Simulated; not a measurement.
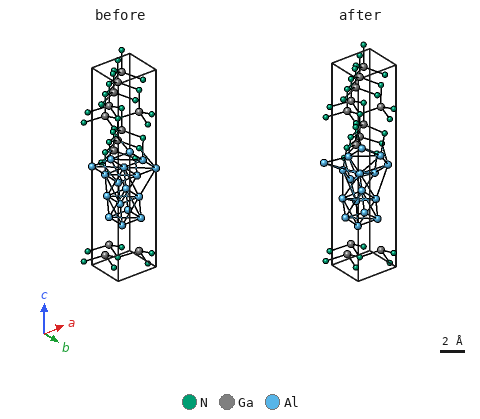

The structure of an interface cell of composition AlGaN before (left) and after (right) a relaxation, at one scale.

Style: ball-and-stick. Shown: the cell of the calculation (origin shifted), from a free direction.

Case: film shifted by (0.5, 0.5) in the plane.

The calculation used DFT PBE, scalar-relativistic, plane waves, PAW. Set-up: plane-wave cutoff 420 eV; k-point mesh 9 × 9 × 2; occupations gaussian; smearing width 0.1 eV; no spin polarisation; cell relaxed at fixed a, b, gamma, alpha, beta; force threshold 0.02 eV/Å; at most 70 steps.

> Summarise the run.

The run was cut off at its time limit before it had confirmed the relaxation, so the last structure need not be the relaxed one. An Al atom moves most relative to the cell: 0.85 Å along [−3 0 −1]. By element the largest moves are Al 0.85 Å, N 0.35 Å, Ga 0.34 Å. Cell: a = b unchanged at 5.574 Å, c 17.767 → 18.193 Å (+2.4 %). Volume +2.4 %. Among the contacts that change: Al–N 2.522 → 1.968 Å, Al–N 2.491 → 1.967 Å, Al–Al 2.787 → 3.243 Å, Al–Al 2.870 → 3.164 Å. Among the angles between lasting bonds that change: Al–Al–Al 180.0° → 156.2°, Al–Al–Al 120.0° → 143.6°, Al–Al–Al 180.0° → 156.7°. Over 10 geometry steps the energy falls by 1.332 eV per cell of the calculation. Largest force component: 0.82 eV/Å at the start, 0.092 eV/Å at the end. Pressure: 1.60 GPa at the start and 0.49 GPa at the end.

Run time: the PBE cell relaxation behind this (36 atoms in its input) was stopped at its time limit after 54 min of wall time on 8 threads of Intel Xeon at 2.5 GHz (Skylake/Cascade Lake), with a peak memory of 6.3 GiB. The command was `dft run input.yaml --threads 8 --pin off --max-ram 20480MiB --backend cpu --events-out ev --progress --plain --runs-dir out`. The host was shared with other jobs. The program was a development build.
